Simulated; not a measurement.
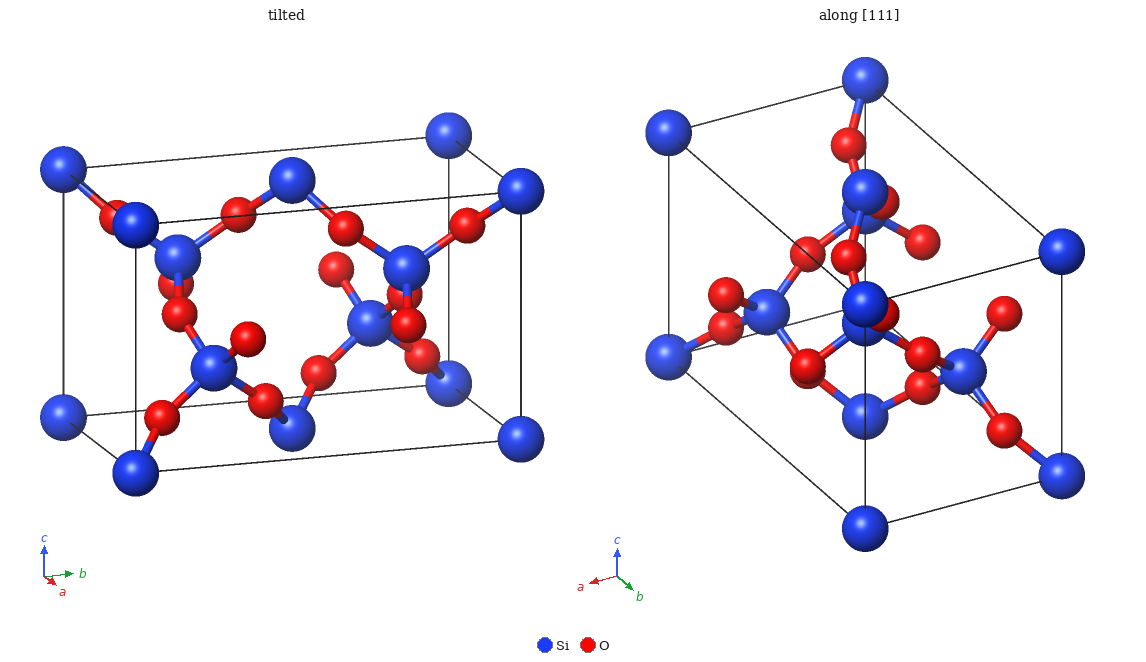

Drawn in the ball-and-stick manner and seen slightly off an axis and along [111]. One conventional unit cell is outlined, and atoms on its boundary appear in each equivalent place.

Notes on the structure:

Composition: SiO2. Its lattice is base-centred orthorhombic, its space group C222 (No. 21). Counting shared atoms by their share gives 6 Si, 12 O, or 18 atoms. Si is linked to four O in a tetrahedral arrangement. O is linked to two Si in a bent arrangement. The bonds build a three-dimensional framework.

Its origin is a measured structure from the Crystallography Open Database. The cell was then strained or its atoms displaced on purpose. It was run through an electronic-structure code as a DFT input.

At this level of theory the run's own cell isn't at rest (compressed, at 8 GPa and force components up to 1.4 eV/Å), so its distances can differ from those at equilibrium, the more so the softer the solid.

Cost: the PBE single point behind this (9 atoms in its input) needed 6.6 s of wall time on 2 threads of Arm Neoverse V1, with a peak memory of 0.39 GiB. The host was shared, and the program was a development build.
